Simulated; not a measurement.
## Single-point calculation, with input and output: Eu (part 2 of 2)

Eu (4 atoms in the cell); DFT, LDA, PAW with the program's default frozen-core files, scalar-relativistic, spin-polarised; cutoff 420 eV, 8×8×3 k-mesh, Fermi–Dirac smearing of 0.025 eV, collinear spins. The structure derives from an entry of the Crystallography Open Database. It belongs to a series of runs on one base structure; here: moments start ++--; collinear moments without spin-orbit coupling, PAW files.

Geometry of the input (Å; fractional positions):
```
-2.3030  2.3030  2.3030
2.3030  -2.3030  2.3030
9.2120  9.2120  0.0000
Eu 0.0000  0.0000  0.0000
Eu 0.5000  0.5000  0.2500
Eu 0.0000  -0.0000  0.5000
Eu 0.5000  0.5000  0.7500
```

**Output, continued**
```
  k-point 1 ↑: bands = ["-34.2671", "-34.2582", "-31.2906", "-31.2787", "-13.1291", "-12.9952", "-12.9904", "-12.9484", "-12.9234", "-12.9234", "-10.8797", "-10.7028", "-10.6973", "-10.6387", "-10.6112", "-10.6108", "3.5867", "4.1829", "5.3893", "6.0036", "6.8639", "6.8648", "6.8714", "6.8811", "6.8912", "6.9224", "6.9380", "6.9466", "6.9723", "6.9782", "6.9827", "6.9855", "7.0005", "7.0040", "8.0159", "8.1948", "8.3218", "8.4992", "8.9863", "9.1038", "9.3641", "9.5866", "9.6497", "10.1421", "10.2692", "10.4522", "10.5357", "10.7247", "11.0953", "11.1250", "11.1896", "11.2037", "11.2540", "11.2542", "11.4209", "11.4304", "11.4710", "11.4900", "11.4949"]
  k-point 2 ↑: bands = ["-34.2655", "-34.2572", "-31.2884", "-31.2774", "-13.1227", "-13.0231", "-12.9792", "-12.9690", "-12.9377", "-12.9336", "-10.8719", "-10.7367", "-10.6853", "-10.6663", "-10.6291", "-10.6229", "3.7208", "4.8833", "5.0033", "6.4009", "6.8644", "6.8672", "6.8798", "6.8838", "6.8978", "6.9249", "6.9386", "6.9459", "6.9707", "6.9757", "6.9761", "6.9794", "6.9894", "6.9935", "7.9834", "8.0827", "8.4971", "8.5310", "8.5868", "8.9288", "9.2456", "9.4564", "9.7312", "10.1749", "10.3774", "10.4498", "10.7466", "10.8313", "10.8449", "10.9101", "11.1564", "11.2294", "11.3339", "11.3649", "11.4334", "11.4442", "11.4683", "11.4838", "11.5119"]
  k-point 41 ↓: bands = ["-34.2502", "-34.2432", "-31.2682", "-31.2591", "-13.1810", "-13.1421", "-13.0981", "-13.0693", "-13.0449", "-12.9693", "-10.9408", "-10.8893", "-10.8280", "-10.8023", "-10.7608", "-10.6770", "6.1338", "6.5734", "6.7456", "6.8289", "6.8667", "6.8854", "6.8872", "6.8999", "6.9087", "6.9239", "6.9469", "6.9632", "6.9654", "6.9680", "6.9783", "6.9815", "7.0016", "7.0753", "7.3057", "7.3972", "7.8100", "8.1877", "8.2232", "8.8905", "9.5803", "9.7345", "10.1346", "10.5369", "10.6962", "10.9189", "11.0745", "11.2201", "11.2451", "11.2823", "11.3597", "11.4321", "11.4933", "11.5345", "11.5408", "11.5516", "11.5562", "11.5790", "11.6191"]
```

**File rho_z.tsv**
```
# z_ang	rho[e/angstrom^3]	rho_spin[e/angstrom^3]
# format = dft-planar-average/11
# lattice	-2.303000000	2.303000000	2.303000000
# lattice	2.303000000	-2.303000000	2.303000000
# lattice	9.212000000	9.212000000	0.000000000
# sites	4
# site	63	0.000000000	0.000000000	0.000000000
# site	63	2.303000000	2.303000000	2.303000000
# site	63	4.606000000	4.606000000	0.000000000
# site	63	6.909000000	6.909000000	2.303000000
0.000000	9.963980e-1	6.194710e-1
0.144753	9.310028e-1	5.472062e-1
0.289505	7.664398e-1	3.794618e-1
0.434258	5.680758e-1	2.128747e-1
0.579010	3.892284e-1	1.048753e-1
0.723763	2.533456e-1	5.294784e-2
0.868516	1.622960e-1	3.135541e-2
1.013268	1.077146e-1	2.191096e-2
1.158021	7.802319e-2	1.740785e-2
1.302774	6.302109e-2	1.531256e-2
1.447526	5.600516e-2	1.439967e-2
1.592279	5.351342e-2	1.407880e-2
1.737031	5.431248e-2	1.418239e-2
1.881784	5.879506e-2	1.475811e-2
2.026537	6.919192e-2	1.615291e-2
2.171289	9.046678e-2	1.924936e-2
2.316042	1.311582e-1	2.574536e-2
2.460794	2.025980e-1	3.981682e-2
2.605547	3.154504e-1	7.347749e-2
2.750300	4.740823e-1	1.506208e-1
2.895052	6.674717e-1	2.908431e-1
3.039805	8.572245e-1	4.691583e-1
3.184558	9.794148e-1	6.005777e-1
3.329310	9.797033e-1	6.002288e-1
3.474063	8.577947e-1	4.680063e-1
3.618815	6.678657e-1	2.887870e-1
3.763568	4.741957e-1	1.477085e-1
3.908321	3.154215e-1	6.967089e-2
4.053073	2.025404e-1	3.488568e-2
4.197826	1.311240e-1	1.944211e-2
4.342578	9.048597e-2	1.144231e-2
4.487331	6.927552e-2	6.802308e-3
4.632084	5.893444e-2	3.829767e-3
4.776836	5.448669e-2	1.556469e-3
4.921589	5.369492e-2	-5.141354e-4
5.066342	5.616512e-2	-2.645768e-3
5.211094	6.313459e-2	-5.180790e-3
5.355847	7.807458e-2	-8.831398e-3
5.500599	1.077044e-1	-1.486479e-2
5.645352	1.622454e-1	-2.576284e-2
5.790105	2.532932e-1	-4.861399e-2
5.934857	3.892514e-1	-1.015347e-1
6.079610	5.683192e-1	-2.103830e-1
6.224362	7.669617e-1	-3.778586e-1
6.369115	9.314970e-1	-5.464770e-1
6.513868	9.963980e-1	-6.194710e-1
6.658620	9.310028e-1	-5.472062e-1
6.803373	7.664398e-1	-3.794618e-1
6.948126	5.680758e-1	-2.128747e-1
7.092878	3.892284e-1	-1.048753e-1
7.237631	2.533456e-1	-5.294784e-2
7.382383	1.622960e-1	-3.135541e-2
7.527136	1.077146e-1	-2.191096e-2
7.671889	7.802319e-2	-1.740785e-2
7.816641	6.302109e-2	-1.531256e-2
7.961394	5.600516e-2	-1.439967e-2
8.106146	5.351342e-2	-1.407880e-2
8.250899	5.431248e-2	-1.418239e-2
8.395652	5.879506e-2	-1.475811e-2
8.540404	6.919192e-2	-1.615291e-2
8.685157	9.046678e-2	-1.924936e-2
8.829910	1.311582e-1	-2.574536e-2
8.974662	2.025980e-1	-3.981682e-2
9.119415	3.154504e-1	-7.347749e-2
9.264167	4.740823e-1	-1.506208e-1
9.408920	6.674717e-1	-2.908431e-1
9.553673	8.572245e-1	-4.691583e-1
9.698425	9.794148e-1	-6.005777e-1
9.843178	9.797033e-1	-6.002288e-1
9.987930	8.577947e-1	-4.680063e-1
10.132683	6.678657e-1	-2.887870e-1
10.277436	4.741957e-1	-1.477085e-1
10.422188	3.154215e-1	-6.967089e-2
10.566941	2.025404e-1	-3.488568e-2
10.711693	1.311240e-1	-1.944211e-2
10.856446	9.048597e-2	-1.144231e-2
11.001199	6.927552e-2	-6.802308e-3
11.145951	5.893444e-2	-3.829767e-3
11.290704	5.448669e-2	-1.556469e-3
11.435457	5.369492e-2	5.141354e-4
11.580209	5.616512e-2	2.645768e-3
11.724962	6.313459e-2	5.180790e-3
11.869714	7.807458e-2	8.831398e-3
12.014467	1.077044e-1	1.486479e-2
12.159220	1.622454e-1	2.576284e-2
12.303972	2.532932e-1	4.861399e-2
12.448725	3.892514e-1	1.015347e-1
12.593477	5.683192e-1	2.103830e-1
12.738230	7.669617e-1	3.778586e-1
12.882983	9.314970e-1	5.464770e-1
```

**File v_z.tsv**
```
# z_ang	v_es[eV]	v_tot_up[eV]	v_tot_dn[eV]
# format = dft-planar-average/11
# xc	lda
# density_cutoff_ev	1680
# datasets	Eu=:simpson_from_first_knot:soft:shift=-2155964
# lattice	-2.303000000	2.303000000	2.303000000
# lattice	2.303000000	-2.303000000	2.303000000
# lattice	9.212000000	9.212000000	0.000000000
# sites	4
# site	63	0.000000000	0.000000000	0.000000000
# site	63	2.303000000	2.303000000	2.303000000
# site	63	4.606000000	4.606000000	0.000000000
# site	63	6.909000000	6.909000000	2.303000000
0.000000	-2.295829e0	-1.306599e1	-1.246106e1
0.144753	-1.972780e0	-1.267674e1	-1.205722e1
0.289505	-1.041702e0	-1.152362e1	-1.088815e1
0.434258	3.766532e-1	-9.712280e0	-9.061225e0
0.579010	2.110660e0	-7.436353e0	-6.774780e0
0.723763	3.934220e0	-4.987435e0	-4.327562e0
0.868516	5.611166e0	-2.685173e0	-2.042592e0
1.013268	6.923906e0	-8.181580e-1	-2.013030e-1
1.158021	7.837428e0	5.314198e-1	1.126701e0
1.302774	8.446763e0	1.442124e0	2.026390e0
1.447526	8.812678e0	1.985511e0	2.566484e0
1.592279	8.966178e0	2.210793e0	2.791202e0
1.737031	8.915088e0	2.136089e0	2.716639e0
1.881784	8.657632e0	1.756014e0	2.338030e0
2.026537	8.175316e0	1.036589e0	1.625060e0
2.171289	7.424631e0	-8.280499e-2	5.220968e-1
2.316042	6.321102e0	-1.685645e0	-1.055681e0
2.460794	4.806497e0	-3.797557e0	-3.144567e0
2.605547	3.025797e0	-6.213730e0	-5.551068e0
2.750300	1.217629e0	-8.615715e0	-7.958336e0
2.895052	-3.841488e-1	-1.069069e1	-1.004717e1
3.039805	-1.576946e0	-1.219085e1	-1.156346e1
3.184558	-2.215218e0	-1.297030e1	-1.235829e1
3.329310	-2.212078e0	-1.296242e1	-1.236413e1
3.474063	-1.568517e0	-1.216742e1	-1.158187e1
3.618815	-3.724381e-1	-1.065170e1	-1.008022e1
3.763568	1.231157e0	-8.560168e0	-8.008196e0
3.908321	3.040664e0	-6.139593e0	-5.620037e0
4.053073	4.822775e0	-3.702080e0	-3.235690e0
4.197826	6.338996e0	-1.565330e0	-1.173212e0
4.342578	7.444261e0	6.633262e-2	3.731854e-1
4.487331	8.196605e0	1.218367e0	1.440151e0
4.632084	8.680265e0	1.973422e0	2.113949e0
4.776836	8.938544e0	2.391471e0	2.451926e0
4.921589	8.989806e0	2.506115e0	2.485935e0
5.066342	8.835798e0	2.322170e0	2.221633e0
5.211094	8.468778e0	1.822179e0	1.641399e0
5.355847	7.857911e0	9.602975e-1	6.964436e-1
5.500599	6.942663e0	-3.338972e-1	-6.839380e-1
5.645352	5.628229e0	-2.146319e0	-2.577757e0
5.790105	3.949769e0	-4.407153e0	-4.903018e0
5.934857	2.124870e0	-6.833877e0	-7.371814e0
6.079610	3.893888e-1	-9.102410e0	-9.665210e0
6.224362	-1.031388e0	-1.091360e1	-1.149247e1
6.369115	-1.966767e0	-1.206913e1	-1.266104e1
6.513868	-2.295829e0	-1.246106e1	-1.306599e1
6.658620	-1.972780e0	-1.205722e1	-1.267674e1
6.803373	-1.041702e0	-1.088815e1	-1.152362e1
6.948126	3.766532e-1	-9.061225e0	-9.712280e0
7.092878	2.110660e0	-6.774780e0	-7.436353e0
7.237631	3.934220e0	-4.327562e0	-4.987435e0
7.382383	5.611166e0	-2.042592e0	-2.685173e0
7.527136	6.923906e0	-2.013030e-1	-8.181580e-1
7.671889	7.837428e0	1.126701e0	5.314198e-1
7.816641	8.446763e0	2.026390e0	1.442124e0
7.961394	8.812678e0	2.566484e0	1.985511e0
8.106146	8.966178e0	2.791202e0	2.210793e0
8.250899	8.915088e0	2.716639e0	2.136089e0
8.395652	8.657632e0	2.338030e0	1.756014e0
8.540404	8.175316e0	1.625060e0	1.036589e0
8.685157	7.424631e0	5.220968e-1	-8.280499e-2
8.829910	6.321102e0	-1.055681e0	-1.685645e0
8.974662	4.806497e0	-3.144567e0	-3.797557e0
9.119415	3.025797e0	-5.551068e0	-6.213730e0
9.264167	1.217629e0	-7.958336e0	-8.615715e0
9.408920	-3.841488e-1	-1.004717e1	-1.069069e1
9.553673	-1.576946e0	-1.156346e1	-1.219085e1
9.698425	-2.215218e0	-1.235829e1	-1.297030e1
9.843178	-2.212078e0	-1.236413e1	-1.296242e1
9.987930	-1.568517e0	-1.158187e1	-1.216742e1
10.132683	-3.724381e-1	-1.008022e1	-1.065170e1
10.277436	1.231157e0	-8.008196e0	-8.560168e0
10.422188	3.040664e0	-5.620037e0	-6.139593e0
10.566941	4.822775e0	-3.235690e0	-3.702080e0
10.711693	6.338996e0	-1.173212e0	-1.565330e0
10.856446	7.444261e0	3.731854e-1	6.633262e-2
11.001199	8.196605e0	1.440151e0	1.218367e0
11.145951	8.680265e0	2.113949e0	1.973422e0
11.290704	8.938544e0	2.451926e0	2.391471e0
11.435457	8.989806e0	2.485935e0	2.506115e0
11.580209	8.835798e0	2.221633e0	2.322170e0
11.724962	8.468778e0	1.641399e0	1.822179e0
11.869714	7.857911e0	6.964436e-1	9.602975e-1
12.014467	6.942663e0	-6.839380e-1	-3.338972e-1
12.159220	5.628229e0	-2.577757e0	-2.146319e0
12.303972	3.949769e0	-4.903018e0	-4.407153e0
12.448725	2.124870e0	-7.371814e0	-6.833877e0
12.593477	3.893888e-1	-9.665210e0	-9.102410e0
12.738230	-1.031388e0	-1.149247e1	-1.091360e1
12.882983	-1.966767e0	-1.266104e1	-1.206913e1
```

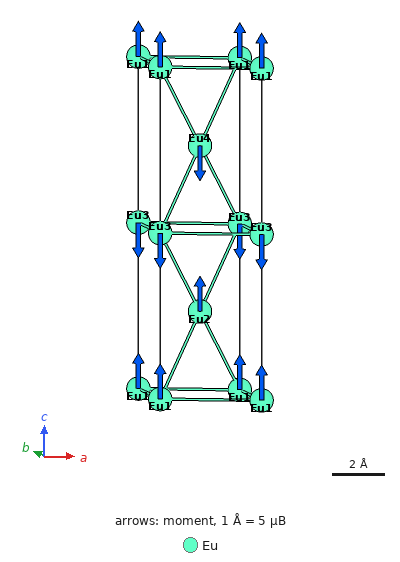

Magnetic moments of the sites as blue arrows (ball-and-stick view of the cell of the calculation, seen slightly off an axis; atoms are numbered from 1 in the order of the input); small moments hardly show. The run is collinear, so the axis drawn is arbitrary. Site moments: Eu1 (7.09 μB); Eu3, Eu4 (−7.09 μB); Eu2 (7.09 μB). They are counted near the atoms and needn't add up to the moment of the cell.

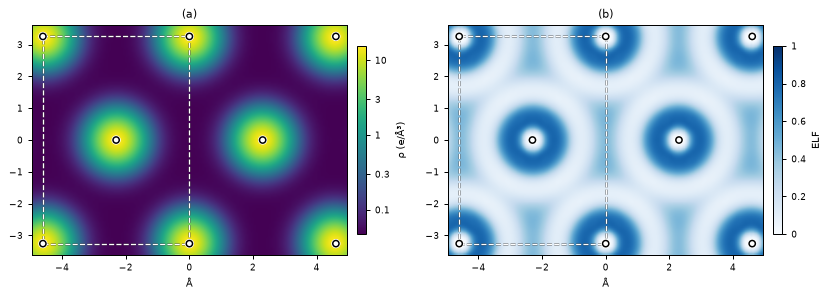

(a) valence electron density; (b) ELF on the (001) plane of the conventional cell of the magnetic structure. Circles mark the nuclei in the plane (Eu). Eu–Eu (3.99 Å): ρ is about 0.05 e/Å³ halfway; the ELF is about 0.15 at the midpoint (no localised pair between them). Away from the nuclei the density in this plane falls to 0.05 e/Å³ at its lowest. The strong features right at Eu lie inside the PAW spheres (semicore, d or f shells) and say nothing about bonding. In a PAW calculation such maps are meaningful between the atoms, not at the nuclei.

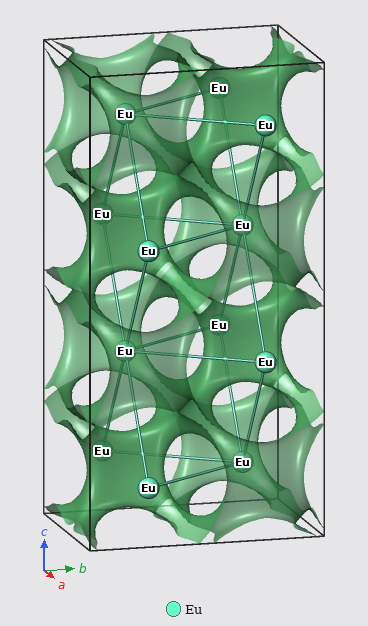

Isosurface of the ELF at 0.4 (green), seen slightly off an axis. Only the valence region is drawn (cores and ρ < 0.01 e/Å³ removed). Sticks mark near contacts. The outline is the cell set on symmetry axes of the magnetic structure. Values along some short contacts: Eu–Eu (3.99 Å): the ELF is about 0.15 at the midpoint (no shared electron pair).

**Summary**

```csv
quantity,value
outcome,converged
space group (tolerance 0.01 Å),Im-3m (229)
electrons treated,68
free energy,−34261.7618 eV
Fermi energy,7.351 eV
net moment of the cell,0.00 μB
integrated absolute moment,29.28 μB
pressure,−3.61 GPa
largest force (length of the vector),0.076 eV/Å
wall time,43 s (CPU time 84 s)
peak memory,0.81 GiB
```

Hardware used: 2 threads of Arm Neoverse V2. The host was shared with other jobs. The program was a development build.
